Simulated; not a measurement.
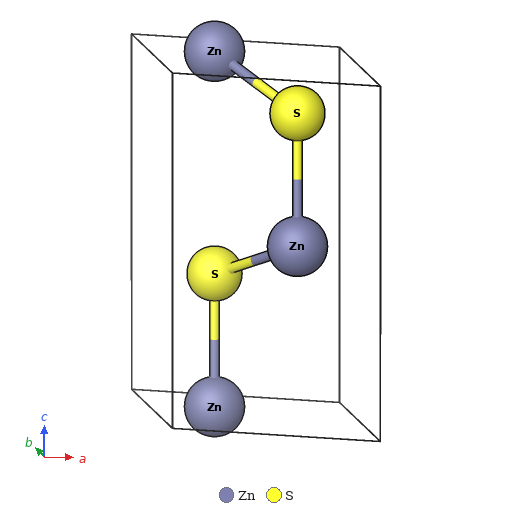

System: vacancy (removed Zn) in ZnS. The picture shows the cell.

Starting cell:
```
CELL_PARAMETERS angstrom
3.84410 0.00000 0.00000
-1.92200 3.32910 0.00000
0.00000 0.00000 6.30460
ATOMIC_POSITIONS crystal
Zn 0.33333 0.66667 0.00030
Zn 0.66667 0.33333 0.50030
S 0.33333 0.66667 0.37470
S 0.66667 0.33333 0.87470
```

Method: charge states of a point defect in a periodic supercell, each relaxed, energies over the elements' standard states with the Fermi level at the host's valence band top, point-charge and potential alignment terms added, no band filling term, levels over that top; plane waves with PAW datasets; energies extrapolated to zero smearing. Level: PBE, allowed.

```
                   setting                                                        value
   host atoms in supercell                                                           48
               wave cutoff                                                       420 eV
                    k mesh                                                        2×2×2
               occupations                                                     Gaussian
            smearing width                                                      0.01 eV
                   k shift                                 (0.5, 0.5, 0.5) (mesh steps)
        start displacement                                                          0 Å
               defect kind                                                      vacancy
           removed element                                                           Zn
              defect place  (0.3333, 0.6667, 0.0003) (fraction of the host cell vector)
                  host gap                                                     2.081 eV
static dielectric xx yy zz                                                 (9, 9, 9.61)
```

What does the calculation give for the formation energy of each charge state against the Fermi level?

The stable charge changes at 0.19 eV (0/−1) and 0.58 eV (−1/−2) above the valence band top. Of the charges run, the lowest is 0 at the valence band top, −2 at mid-gap and −2 at the conduction band bottom, 2.08 eV higher. With the Fermi level at mid-gap the formation energy is 2.8 eV against the elements' standard states.

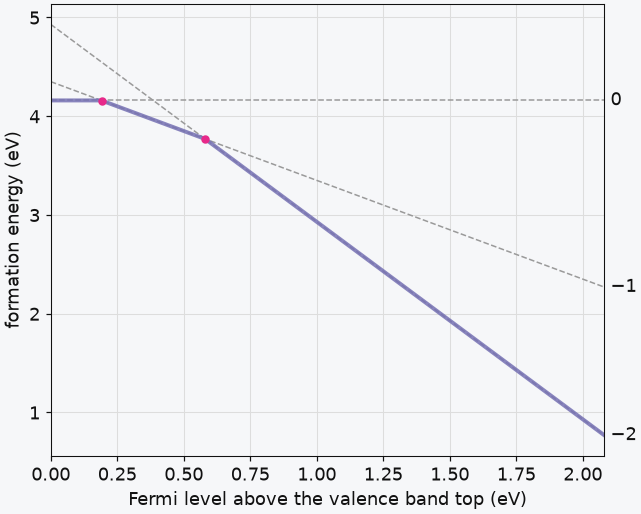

The thick line follows the lowest charge state; the axis spans the host's computed gap.

Note: a crossing between the sampled k points may be missed; charged cell in a neutralising background; coarse k mesh; narrow smearing for a metal; small supercell; starting moments lost; symmetry that the supercell leaves at the site kept.

Wall time of the runs: PBE single point (48 atoms), 28 s on 4 threads of Intel Xeon Platinum 8259CL (Skylake/Cascade Lake); PBE relaxation (3 runs, 47 atoms), 3.8 to 6.7 min each on 4 threads of Arm Neoverse V1. Launch command: `dft run input.yaml --threads 4 --pin off --max-ram 10240MiB --backend cpu --events-out ev --progress --plain --runs-dir out`. This isn't a like-for-like benchmark. The machines were shared, so the times are rough. The program was a development build.
